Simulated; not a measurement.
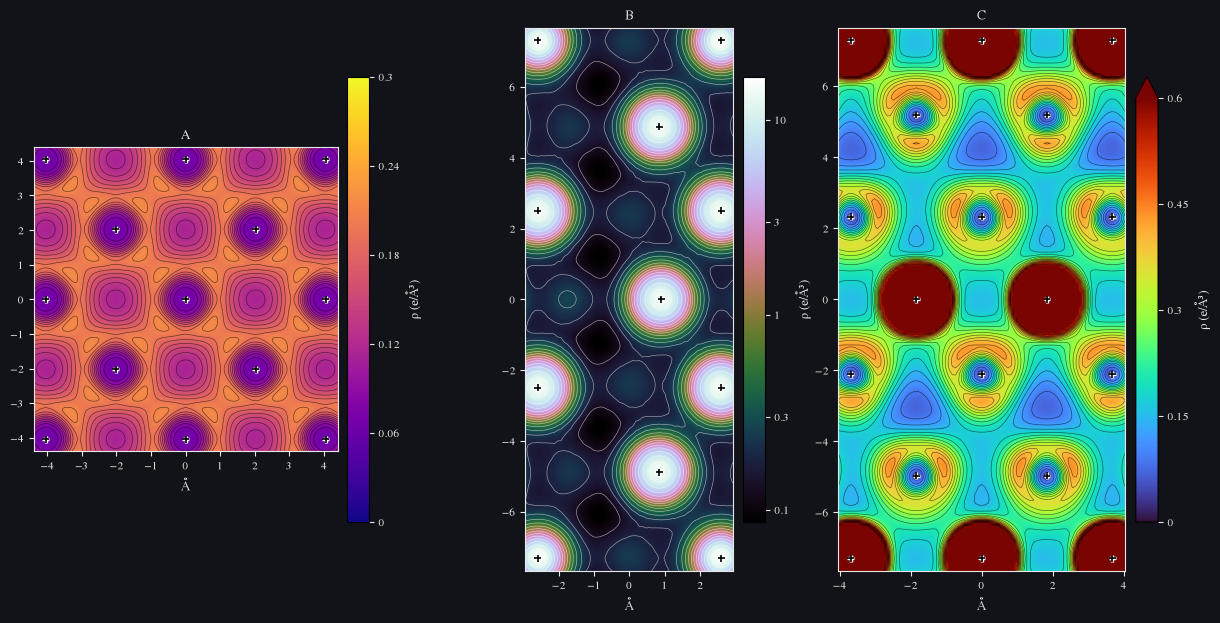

The valence pseudo-density of 3 systems, each on a plane through atoms (crosses mark nuclei in the plane).

Method: DFT PBE, scalar-relativistic, plane waves, PAW.

System 1: SnAu5, the (100) plane of the conventional cell. Space group R32; computed without spin polarisation.

System 2: HfSi2, the (001) plane of the conventional cell. Space group Cmcm.

```cif
data_structure
_symmetry_space_group_name_H-M 'P 1'
_symmetry_Int_Tables_number 1
_cell_length_a 3.6825
_cell_length_b 14.5920
_cell_length_c 3.6598
_cell_angle_alpha 90.000
_cell_angle_beta 90.000
_cell_angle_gamma 90.000
_cell_volume 196.66
loop_
_atom_site_label
_atom_site_type_symbol
_atom_site_fract_x
_atom_site_fract_y
_atom_site_fract_z
_atom_site_occupancy
Hf1 Hf 0.00000 0.89454 0.75000 1
Hf2 Hf 0.50000 0.39454 0.75000 1
Hf3 Hf 0.00000 0.10546 0.25000 1
Hf4 Hf 0.50000 0.60546 0.25000 1
Si1 Si 0.00000 0.55428 0.75000 1
Si2 Si 0.50000 0.05428 0.75000 1
Si3 Si 0.00000 0.44572 0.25000 1
Si4 Si 0.50000 0.94572 0.25000 1
Si5 Si 0.00000 0.25028 0.75000 1
Si6 Si 0.50000 0.75028 0.75000 1
Si7 Si 0.00000 0.74972 0.25000 1
Si8 Si 0.50000 0.24972 0.25000 1
```

System 3: Al, the (100) plane of the conventional cell. Space group Fm-3m; computed without spin polarisation.

```
Al
1.0
     4.04062    0.00000    0.00000
     0.00000    4.04062    0.00000
     0.00000    0.00000    4.04062
Al
4
Direct
  0.00000 0.50000 0.50000
  0.50000 0.00000 0.50000
  0.50000 0.50000 0.00000
  0.00000 0.00000 0.00000
```

Question: Which map belongs to which system?

Answer: Panel A is system 3, Al: the plane holds Al. Al–Al (2.86 Å): the density is about 0.2 e/Å³ at the midpoint. Panel B is system 1, SnAu5: the plane holds Sn and Au. Au–Au (2.95 Å): the density is about 0.25 e/Å³ at the midpoint. Panel C is system 2, HfSi2: the plane holds Hf and Si. Hf–Si (2.80 Å): ρ at the midpoint is about 0.29 e/Å³.

Wall times: PBE single point (6 atoms), 21 s on one thread of Intel Xeon 6975P-C (Granite Rapids); PBE cell relaxation (2 runs), 2.4 s to 9.1 min each on 1 to 2 threads of Arm Neoverse V1. Launch command of the longest: `dft run input.yaml --threads 1 --pin off --max-ram 2560MiB --backend cpu --events-out ev --progress --plain --runs-dir out`. The times give a sense of scale, and aren't a controlled comparison. The hosts were shared, so the times are rough. The program was a development build.
